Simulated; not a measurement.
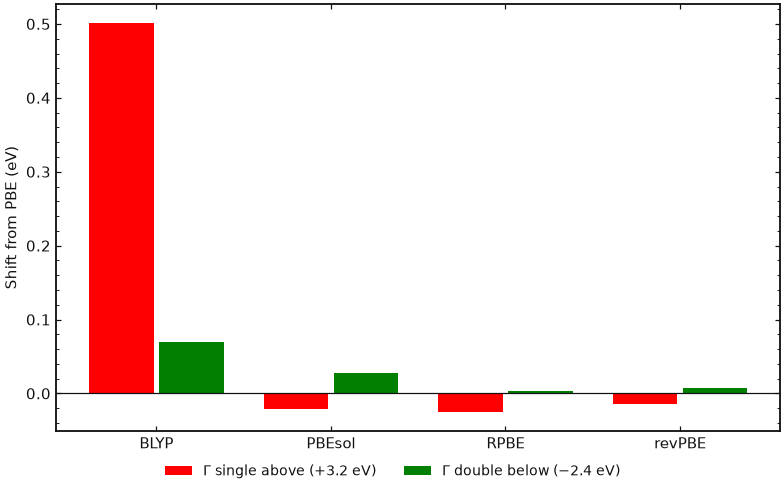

Levels near the Fermi level of Ge, space group I4_1/amd (No. 141), 2 atoms in the primitive cell (a = 5.149 Å, c = 2.795 Å (tetragonal axes)), a metal, by five methods on one cell, as shifts from PBE. Each level is counted from the Fermi level of its run and named by k point, degeneracy (spin aside) and side; the legend gives its PBE energy.

Which method departs most from PBE, and how?

BLYP: it moves Γ single above by +0.50 eV and Γ double below by +0.07 eV. At these levels the other methods stay within 0.03 eV of PBE.

```csv
method,Γ single above (eV),Γ double below (eV)
BLYP,3.73,−2.32
PBE,3.23,−2.39
PBEsol,3.21,−2.36
RPBE,3.21,−2.38
revPBE,3.22,−2.38
```

Settings. BLYP: all-electron LAPW, 11×11×11 k mesh, Fermi-Dirac smearing of 0.05 eV. PBE: all-electron LAPW, 11×11×11 k mesh, Gaussian smearing of 0.025 eV. PBEsol: all-electron LAPW, 11×11×11 k mesh, Fermi-Dirac smearing of 0.05 eV. RPBE: all-electron LAPW, 11×11×11 k mesh, Fermi-Dirac smearing of 0.05 eV. revPBE: all-electron LAPW, 11×11×11 k mesh, Fermi-Dirac smearing of 0.05 eV. No run carries moments or holds spin-orbit coupling.

This isn't the form of Ge at room conditions, which is diamond. The meshes or smearings differ, which moves the Fermi levels.

Wall-clock times with 2 atoms in the input: BLYP band structure, 21 s; revPBE band structure, 21 s; PBE single point, 22 s; RPBE band structure, 29 s; PBEsol band structure, 32 s. They ran on one thread of various Arm Neoverse and Intel Xeon processors. Each time covers all that its run computed. The hosts were shared, and the program was a development build.
